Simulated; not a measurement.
Consider TiAl (slab).

Input

```
crystal:
  lattice:
    - [3.9332707215, 0.0, 0.0]
    - [0.0, 4.0077470614, 0.0]
    - [0.0, 0.0, 17.28362793]
  atoms:
    - { symbol: Ti, position: [0.5, 0.0, 0.4339366729] }
    - { symbol: Al, position: [0.0, 0.5, 0.4458084349] }
    - { symbol: Al, position: [0.5, 0.5, 0.5541915651] }
    - { symbol: Ti, position: [0.0, 0.0, 0.5660633271] }
basis:
  ecutwfc: 420
kpoints:
  mp_grid: { grid: [9, 9, 1] }
hamiltonian:
  xc: pbe
scf:
  occupations: { method: gaussian, width: 0.1 }
output:
  forces: true
  stress: true
  eigenvalues: true
  write_density: true
  write_potential: true
  elf: true
  volumetric_format: npy
efield:
  axis: 3
  dipole_correction: true
  ramp_width: 0.04
```

Command:

```sh
dft run input.yaml --threads 1 --pin off --max-ram 2560MiB --backend cpu --events-out ev --progress --plain --runs-dir out
```

Changed on purpose from its base cell (repeats removed: 1); not relaxed (largest force 0.8 eV/Å); computed without spin polarisation.

All numbers below come from DFT PBE, scalar-relativistic, plane waves, PAW.

> What can the converged valence pseudo-density and electron localisation function tell about the bonding?

Ti–Al (2.82 Å): ρ is about 0.21 e/Å³ halfway; the ELF is about 0.40 at the midpoint.

> Does the calculation give a band gap?

It has no gap at the Fermi level in this calculation.

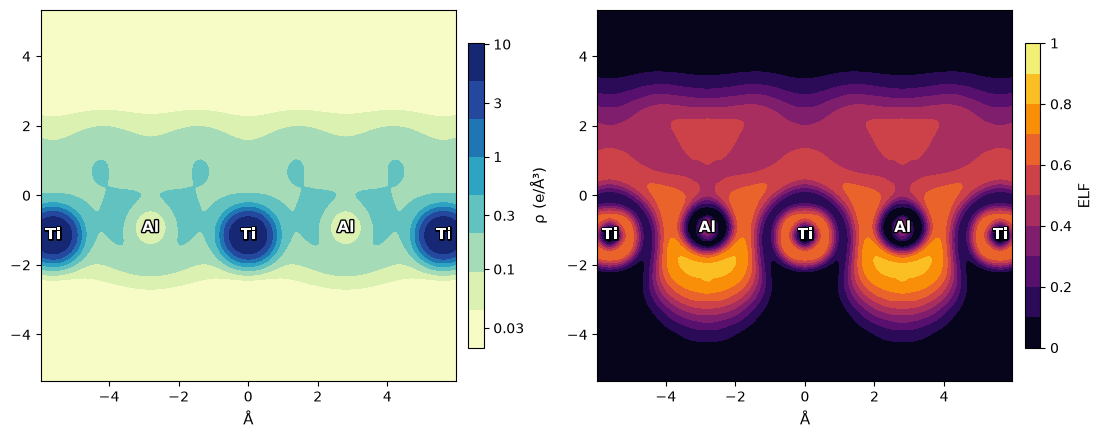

Computed valence pseudo-density and electron localisation function on the (11̄0) plane of the calculation cell, a cut from vacuum to vacuum, in this order. 

A run of the PBE single point behind this (4 atoms in its input) took 17 s of wall time on one thread of Arm Neoverse V1, with a peak memory of 0.43 GiB. The host was shared, so the time is rough. The program was a development build.
